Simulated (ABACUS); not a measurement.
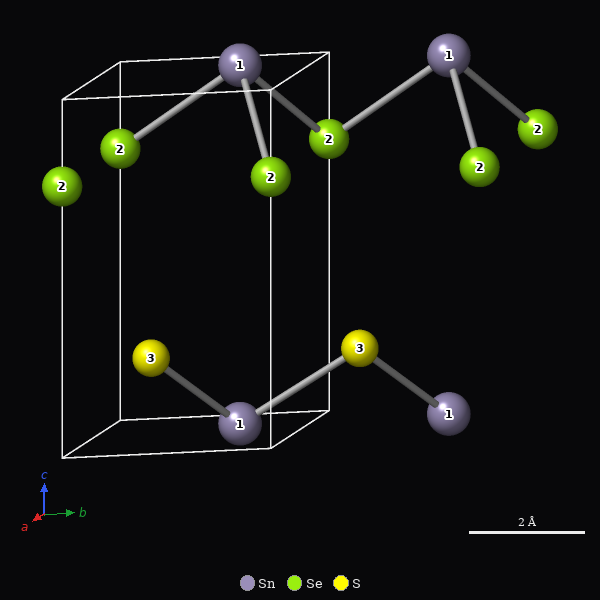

The input geometry (ball-and-stick view of the cell of the calculation, repeated 1 × 2 × 1, seen slightly off an axis; atoms are numbered from 1 in the order of the input). An atom can appear more than once, as a periodic image. Near neighbours in the periodic cell (some may lie outside the picture): Sn has 3 S at 2.61 Å and 3 Se at 2.69 Å; Se has 3 Sn at 2.69 Å; S has 3 Sn at 2.61 Å.

Band-structure run of SnSeS (part 1 of 2)

- system: SnSeS (P3m1, 3 atoms in the cell)
- method: Kohn-Sham DFT of a periodic cell, PBEsol, GBRV ultrasoft 1.5 PBE, no spin polarisation (ABACUS 3.10.1)

The structure derives from a Materials Project entry.

## Output
```
ABACUS v3.10.1

               Atomic-orbital Based Ab-initio Computation at UStc

 ------------------------------------------------------------------------------------

 READING GENERAL INFORMATION
                           global_out_dir = OUT.SnSeS/
                           global_in_card = INPUT
                               pseudo_dir = ./
                              orbital_dir =
                                    DSIZE = 4
                                    GSIZE = 1

 READING UNITCELL INFORMATION
                                    ntype = 3
                  lattice constant (Bohr) = 7.10575
              lattice constant (Angstrom) = 3.7602

 READING ATOM TYPE 1
                               atom label = Sn
                      L=0, number of zeta = 1
                      L=1, number of zeta = 1
                      L=2, number of zeta = 1
             number of atom for this type = 1

 READING ATOM TYPE 2
                               atom label = Se
                      L=0, number of zeta = 1
                      L=1, number of zeta = 1
                      L=2, number of zeta = 1
             number of atom for this type = 1

 READING ATOM TYPE 3
                               atom label = S
                      L=0, number of zeta = 1
                      L=1, number of zeta = 1
                      L=2, number of zeta = 1
             number of atom for this type = 1

                        TOTAL ATOM NUMBER = 3
DIRECT COORDINATES
    atom                   x                   y                   z     mag                  vx                  vy                  vz
taud_Sn1            0.3333333333        0.6666666667        0.0076460600  0.0000        0.0000000000        0.0000000000        0.0000000000
taud_Se1            0.0000000000        0.0000000000        0.7577104000  0.0000        0.0000000000        0.0000000000        0.0000000000
taud_S1            0.6666666667        0.3333333333        0.2346445400  0.0000        0.0000000000        0.0000000000        0.0000000000

                          Volume (Bohr^3) = 525.874
                             Volume (A^3) = 77.9264

 Lattice vectors: (Cartesian coordinate: in unit of a_0)
                   +1                  +0                  +0
                 -0.5           +0.866025                  +0
                   +0                  +0            +1.69247
 Reciprocal vectors: (Cartesian coordinate: in unit of 2 pi/a_0)
                   +1            +0.57735                  -0
                   -0             +1.1547                  -0
                   +0                  -0           +0.590853
 The esolver type has been set to : ksdft_pw

                PAO radial cut off (Bohr) = 10

 Read in pseudopotential file is sn_pbe_v1.4.uspp.F.UPF
                     pseudopotential type = US
          exchange-correlation functional = PBE
                 nonlocal core correction = 1
                        valence electrons = 14
                                     lmax = 2
                           number of zeta = 3
                     number of projectors = 6
                           L of projector = 0
                           L of projector = 0
                           L of projector = 1
                           L of projector = 1
                           L of projector = 2
                           L of projector = 2
 XC functional updated to : pbesol
          exchange-correlation functional = PBESOL
                PAO radial cut off (Bohr) = 10

 Read in pseudopotential file is se_pbe_v1.uspp.F.UPF
                     pseudopotential type = US
          exchange-correlation functional = PBE
                 nonlocal core correction = 1
                        valence electrons = 6
                                     lmax = 2
                           number of zeta = 2
                     number of projectors = 6
                           L of projector = 0
                           L of projector = 0
                           L of projector = 1
                           L of projector = 1
                           L of projector = 2
                           L of projector = 2
 XC functional updated to : pbesol
          exchange-correlation functional = PBESOL
                PAO radial cut off (Bohr) = 10

 Read in pseudopotential file is s_pbe_v1.4.uspp.F.UPF
                     pseudopotential type = US
          exchange-correlation functional = PBE
                 nonlocal core correction = 1
                        valence electrons = 6
                                     lmax = 2
                           number of zeta = 2
                     number of projectors = 6
                           L of projector = 0
                           L of projector = 0
                           L of projector = 1
                           L of projector = 1
                           L of projector = 2
                           L of projector = 2
 XC functional updated to : pbesol
          exchange-correlation functional = PBESOL
     initial pseudo atomic orbital number = 17

 SETUP THE ELECTRONS NUMBER
            electron number of element Sn = 14
      total electron number of element Sn = 14
            electron number of element Se = 6
      total electron number of element Se = 6
             electron number of element S = 6
       total electron number of element S = 6
            AUTOSET number of electrons:  = 26
                           occupied bands = 13
                                   NBANDS = 23
                                   NLOCAL = 27

%%%%%%%%%%%%%%%%%%%%%%%%%%%%%%%%%%%%%%%%%%%%%%%%%%%%%%%%%%%%%%%%%%%%%%%%%%%%%%%%%%%%%%%%%%%%%%%%%%%%%%%%%%
 Warning: the number of valence electrons in pseudopotential > 4 for Sn: [Kr] 4d10 5s2 5p2
 Pseudopotentials with additional electrons can yield (more) accurate outcomes, but may be less efficient.
 If you're confident that your chosen pseudopotential is appropriate, you can safely ignore this warning.
%%%%%%%%%%%%%%%%%%%%%%%%%%%%%%%%%%%%%%%%%%%%%%%%%%%%%%%%%%%%%%%%%%%%%%%%%%%%%%%%%%%%%%%%%%%%%%%%%%%%%%%%%%

 SETUP THE PLANE WAVE BASIS
 energy cutoff for charge/potential (unit:Ry) = 160
            fft grid for charge/potential = [ 30, 30, 50 ]
                        fft grid division = [ 1, 1, 1 ]
        big fft grid for charge/potential = [ 45, 45, 72 ]
                                     nbxx = 145800
                                     nrxx = 45000

 SETUP PLANE WAVES FOR CHARGE/POTENTIAL
                    number of plane waves = 17959
                         number of sticks = 559

 PARALLEL PW FOR CHARGE/POTENTIAL
     PROC   COLUMNS(POT)             PW
        1            559          17959
 --------------- sum -------------------
        1            559          17959
                            number of |g| = 924
                                  max |g| = 204.568
                                  min |g| = 0

 energy cutoff for dense charge/potential (unit:Ry) = 320
      fft grid for dense charge/potential = [ 45, 45, 72 ]
                                     nrxx = 145800

 SETUP PLANE WAVES FOR dense CHARGE/POTENTIAL
                    number of plane waves = 50763
                         number of sticks = 1111

 PARALLEL PW FOR dense CHARGE/POTENTIAL
     PROC   COLUMNS(POT)             PW
        1           1111          50763
 --------------- sum -------------------
        1           1111          50763
                            number of |g| = 2333
                                  max |g| = 409.086
                                  min |g| = 0

----------- Double Check Mixing Parameters Begin ------------
mixing_type: broyden
mixing_beta: 0.7
mixing_gg0: 1
mixing_gg0_min: 0.1
mixing_ndim: 8
----------- Double Check Mixing Parameters End ------------

 LATTICE VECTORS: (CARTESIAN COORDINATE: IN UNIT OF A0)
                   +1                  +0                  +0
                 -0.5           +0.866025                  +0
                   +0                  +0            +1.69247
                       right hand lattice = 1
                                   NORM_A = 1
                                   NORM_B = 1
                                   NORM_C = 1.69247
                           ALPHA (DEGREE) = 90
                           BETA  (DEGREE) = 90
                           GAMMA (DEGREE) = 120

 The lattice vectors have been changed (STRU_SIMPLE.cif)

(for optimal symmetric configuration:)
                             BRAVAIS TYPE = 4
                     BRAVAIS LATTICE NAME = 04. Hexagonal cell
                                    ibrav = 4
                                    IBRAV = 4
                                  BRAVAIS = HEXAGONAL CELL
                       LATTICE CONSTANT A = 1
                                C/A RATIO = 1.69247
Original cell was already a primitive cell.
                        ROTATION MATRICES = 24
              PURE POINT GROUP OPERATIONS = 6
                   SPACE GROUP OPERATIONS = 6
                                       C2 = 0
                                       C3 = 2
                                       C4 = 0
                                       C6 = 0
                                       S1 = 3
                                       S3 = 0
                                       S4 = 0
                                       S6 = 0
                              POINT GROUP = C_3v
                                       C2 = 0
                                       C3 = 2
                                       C4 = 0
                                       C6 = 0
                                       S1 = 3
                                       S3 = 0
                                       S4 = 0
                                       S6 = 0
               POINT GROUP IN SPACE GROUP = C_3v

 SETUP K-POINTS
                                    nspin = 1
                   Input type of k points = Monkhorst-Pack(Gamma)
                                   nkstot = 108
                       right hand lattice = 1
(for reciprocal lattice: )
                             BRAVAIS TYPE = 4
                     BRAVAIS LATTICE NAME = 04. Hexagonal cell
                                    ibrav = 4
                       right hand lattice = 1
(for k-lattice: )
                             BRAVAIS TYPE = 4
                     BRAVAIS LATTICE NAME = 04. Hexagonal cell
                                    ibrav = 4
                       right hand lattice = 1
                        ROTATION MATRICES = 24
                               nkstot_ibz = 17
K-POINTS REDUCTION ACCORDING TO SYMMETRY
     IBZ    DIRECT_X    DIRECT_Y    DIRECT_Z  WEIGHT  ibz2bz
       1  0.00000000  0.00000000  0.00000000  0.0093       0
       2 -0.16666667  0.16666667  0.00000000  0.0556       1
       3 -0.33333333  0.33333333  0.00000000  0.0556       2
       4  0.50000000  0.50000000  0.00000000  0.0278       3
       5 -0.16666667  0.33333333  0.00000000  0.0556       7
       6  0.50000000  0.33333333  0.00000000  0.1111       8
       7  0.33333333  0.33333333  0.00000000  0.0185      14
       8  0.00000000  0.00000000  0.33333333  0.0185      36
       9 -0.16666667  0.16666667  0.33333333  0.0556      37
      10 -0.33333333  0.33333333  0.33333333  0.0556      38
      11  0.50000000  0.50000000  0.33333333  0.0556      39
      12  0.33333333 -0.33333333  0.33333333  0.0556      40
      13  0.16666667 -0.16666667  0.33333333  0.0556      41
      14 -0.16666667  0.33333333  0.33333333  0.1111      43
      15  0.50000000  0.33333333  0.33333333  0.1111      44
      16  0.33333333  0.50000000  0.33333333  0.1111      45
      17  0.33333333  0.33333333  0.33333333  0.0370      50

                               nkstot now = 17
[... K-POINTS DIRECT COORDINATES: 17 rows ...]

           k-point number in this process = 5
       minimum distributed K point number = 4
[... stars of the k points ...]

[... K-POINTS CARTESIAN COORDINATES: 5 rows ...]

[... K-POINTS DIRECT COORDINATES: 5 rows ...]

 SETUP PLANE WAVES FOR WAVE FUNCTIONS
     energy cutoff for wavefunc (unit:Ry) = 40
              fft grid for wave functions = [ 30, 30, 50 ]
                    number of plane waves = 3333
                         number of sticks = 187

 PARALLEL PW FOR WAVE FUNCTIONS
     PROC   COLUMNS(POT)             PW
        1            187           3333
 --------------- sum -------------------
        1            187           3333

 SETUP NONLOCAL PSEUDOPOTENTIALS IN PLANE WAVE BASIS
 Sn non-local projectors:
 projector 1 L=0
 projector 2 L=0
 projector 3 L=1
 projector 4 L=1
 projector 5 L=2
 projector 6 L=2
 Se non-local projectors:
 projector 1 L=0
 projector 2 L=0
 projector 3 L=1
 projector 4 L=1
 projector 5 L=2
 projector 6 L=2
 S non-local projectors:
 projector 1 L=0
 projector 2 L=0
 projector 3 L=1
 projector 4 L=1
 projector 5 L=2
 projector 6 L=2
      TOTAL NUMBER OF NONLOCAL PROJECTORS = 54

 Init Non-Local PseudoPotential table :
 Init Non-Local-Pseudopotential done.

                                     npwx = 2251

 Make real space PAO into reciprocal space.
       max mesh points in Pseudopotential = 769
     dq(describe PAO in reciprocal space) = 0.01
                                    max q = 763

 number of pseudo atomic orbitals for Sn is 3
WARNING: norm of atomic wavefunction # 3 of atomic type Sn is 0.999978, renormalized

 number of pseudo atomic orbitals for Se is 2
WARNING: norm of atomic wavefunction # 2 of atomic type Se is 0.999991, renormalized

 number of pseudo atomic orbitals for S is 2
WARNING: norm of atomic wavefunction # 2 of atomic type S is 0.999995, renormalized

 -------------------------------------------
 SELF-CONSISTENT
 -------------------------------------------
                                 init_chg = atomic

 PW ALGORITHM --------------- ION=   1  ELEC=   1--------------------------------

 Density error is 0.548491401452
                          Error Threshold = 0.01
----------------------------------------------------------
     Energy           Rydberg                 eV
----------------------------------------------------------
 E_KohnSham     -225.9956147243      -3074.8280832633
 E_Harris       -234.3110048942      -3187.9647706665
 E_Fermi        0.4585603479         6.2390336087
----------------------------------------------------------

 PW ALGORITHM --------------- ION=   1  ELEC=   2--------------------------------
```

Hardware: the PBEsol band structure behind this (3 atoms in its input) on 4 MPI ranks of Intel Xeon Platinum 8259CL (Skylake/Cascade Lake). The command was `OMP_NUM_THREADS=1 mpirun -np 4 abacus > log`.
